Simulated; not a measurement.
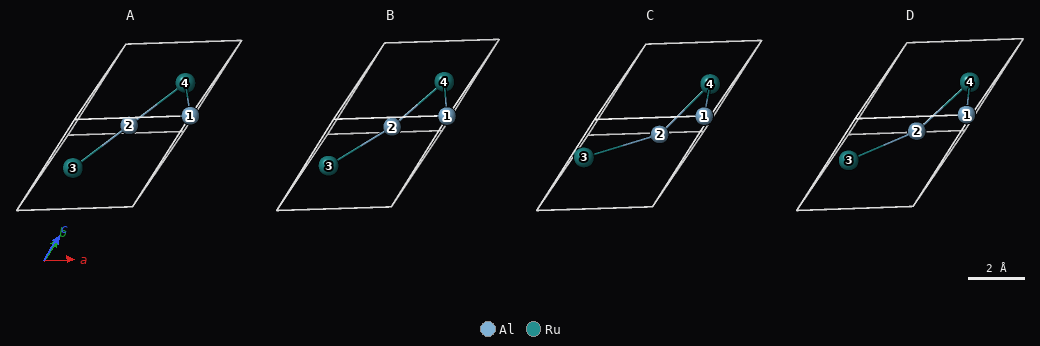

4 geometries from one relaxation of solid AlRu (set up in P1), in shuffled order. Style: ball-and-stick. Shown: the cell of the calculation, reduced to other axes, from a free direction. Lengths and directions refer to the drawn axes.

Case: all atoms moved at random, sigma 0.25 Å for each component; relaxed back.

Computed with DFT PBEsol, scalar-relativistic, plane waves, PAW. (plane-wave cutoff 420 eV; k-point mesh 10 × 10 × 10; occupations gaussian; smearing width 0.15 eV; no spin polarisation; cell and atoms relaxed; force threshold 0.01 eV/Å; at most 80 steps)

**Put them in the order of the run, from the start to the converged end.**

C, D, B, A. They are steps 0, 1, 2, 6, at +10.459 eV per cell of the calculation, +2.733 eV per cell of the calculation, +0.553 eV per cell of the calculation relative to the last. The largest moves, 0.51 Å, are those of Al2 and Ru3. Al2 goes roughly along [−3 0 2]. Largest moves by element: Al 0.51 Å, Ru 0.50 Å. The cell doesn't change. Near-neighbour distances that change, for instance: Al2–Ru3 1.624 → 2.578 Å, Al2–Ru3 (another image) 3.230 → 2.578 Å, Al2–Ru3 (another image) 3.020 → 2.578 Å, Ru3–Ru4 2.569 → 2.977 Å. New near contacts form, among them: Al2–Ru3 (3.23 → 2.58 Å). Among the angles between lasting bonds that change: Ru3–Al2–Ru4 151.5° → 180.0°, Al1–Ru3–Al2 151.9° → 180.0°, Ru3–Al2–Ru3 135.1° → 109.5°. The space group (tolerance 0.01 Å) goes from P1 (No. 1) to Pm-3m (No. 221). Over 5 accepted moves (6 points after the start) the energy falls by 10.459 eV per cell of the calculation. Largest force component: 22 eV/Å at the start, 0.0001 eV/Å at the end. Pressure: 70.11 GPa at the start and −0.03 GPa at the end. The SCF was repeated once at an unchanged geometry on a basis and grid sized afresh for the cell, which shifted the energy by less than 0.05 meV per cell of the calculation at most.

Time and hardware: the PBEsol cell relaxation behind this (4 atoms in its input) took 7.3 min of wall time on one thread of Arm Neoverse V1, with a peak memory of 0.81 GiB. The command was `dft run input.yaml --threads 1 --pin off --max-ram 2560MiB --backend cpu --events-out ev --progress --plain --runs-dir out`. The host was shared, and the program was a development build.
